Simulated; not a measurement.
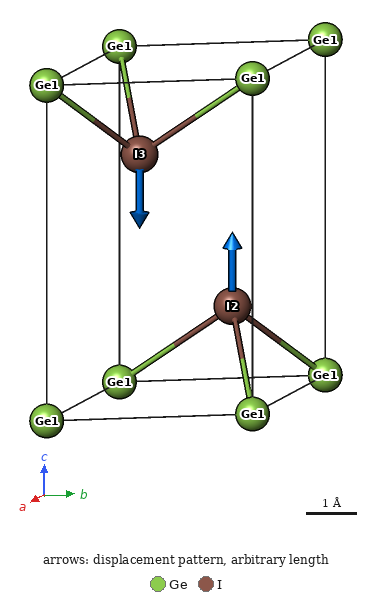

One vibrational mode of a crystal of GeI2 at the zone centre. The blue arrows give the relative displacements of the atoms. Style: ball-and-stick. Shown: the cell of the calculation, slightly off an axis.

Method: DFT PBEsol, scalar-relativistic, plane waves, PAW.

Input
```yaml
crystal:
  lattice:
    - [4.198950371, 0.0, 0.0]
    - [-2.0994751855, 3.6363976905, 0.0]
    - [0.0, 0.0, 6.8870454819]
  atoms:
    - { symbol: Ge, position: [0.0, 0.0, 0.0] }
    - { symbol: I, position: [0.3333333333, 0.6666666667, 0.2510421916] }
    - { symbol: I, position: [0.6666666667, 0.3333333333, 0.7489578084] }
basis:
  ecutwfc: 420
kpoints:
  mp_grid: { grid: [6, 6, 4] }
hamiltonian:
  xc: pbesol
scf:
  occupations: { method: gaussian, width: 0.05 }
output:
  eigenvalues: true
phonons:
  method: fd
  supercell: [1, 1, 1]
  amplitude: 0.02
  eigenvectors: true
  dielectric: false
```

Launched with:
```bash
dft run input.yaml --threads 2 --pin off --max-ram 5120MiB --backend cpu --events-out ev --progress --plain --runs-dir out
```

Frequencies are those without the non-analytic (LO–TO) term.

### Describe the mode and give its frequency.

This is the A₁g mode at 100 cm⁻¹, optical level 3 of 4, counted from below, Raman-active by symmetry. The Ge atoms stay at rest; all motion is along c; atoms of one kind move against one another, with no net shift of their sublattice.

Timing: the PBEsol phonon run behind this took 17 s (wall time) on 2 threads of Arm Neoverse V2, with a peak memory of 0.43 GiB. The host was shared with other jobs. The program was a development build.
